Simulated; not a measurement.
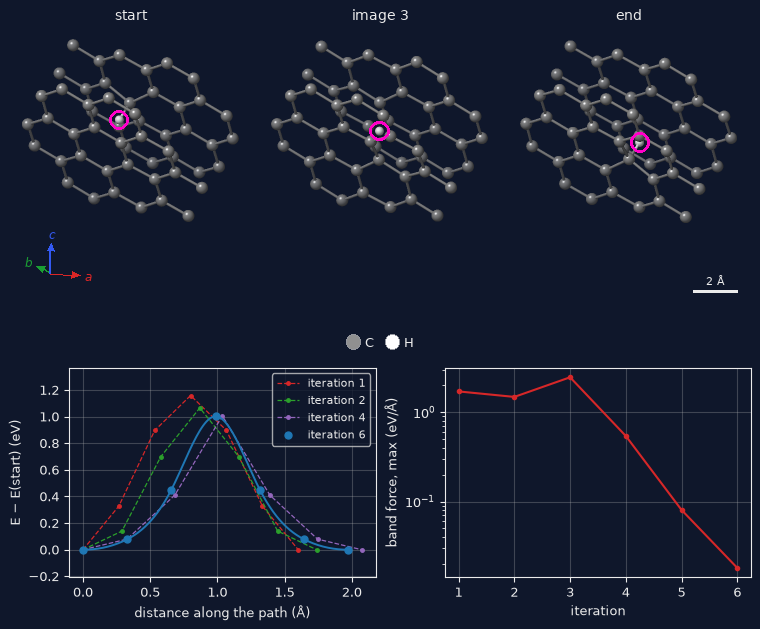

NEB run on a defect cell of composition HC32 (33 atoms in the cell). Images are numbered from 0 (start) to 6 (end). The plot follows the band through its iterations. Style: ball-and-stick. Shown: the atoms within 5.0 Å of the middle of the path, slightly off an axis. The moving atom is ringed, with any periodic copies. Bonds to atoms that aren't drawn are left out.

Theory: DFT PBE+D3(BJ), scalar-relativistic, plane waves, PAW. Run with plane-wave cutoff 420 eV; k-point mesh 2 × 2 × 2; Gaussian smearing 0.02 eV; spin collinear; 5 movable images; climbing image.

Judge this run.

Answer. The run is converged, with reservations. The band converged in 6 iterations. The largest component of the band force went from 1.7 to 0.018 eV/Å. The climbing image converged on the top of the path. Its curvatures weren't checked. The first iteration put the highest image at 1.16 eV. The two ends have the same energy, and the highest point, image 3, lies 1.00 eV above the start.

Limits of the set-up: the k-point mesh may be coarse for a cell with partly filled bands; the periodic images lie only 6.6 Å apart, so the values are limited by the cell's size.

Cost: 11 min on 4 threads of Arm Neoverse V2, with other jobs on the host, peak memory 2.2 GiB.
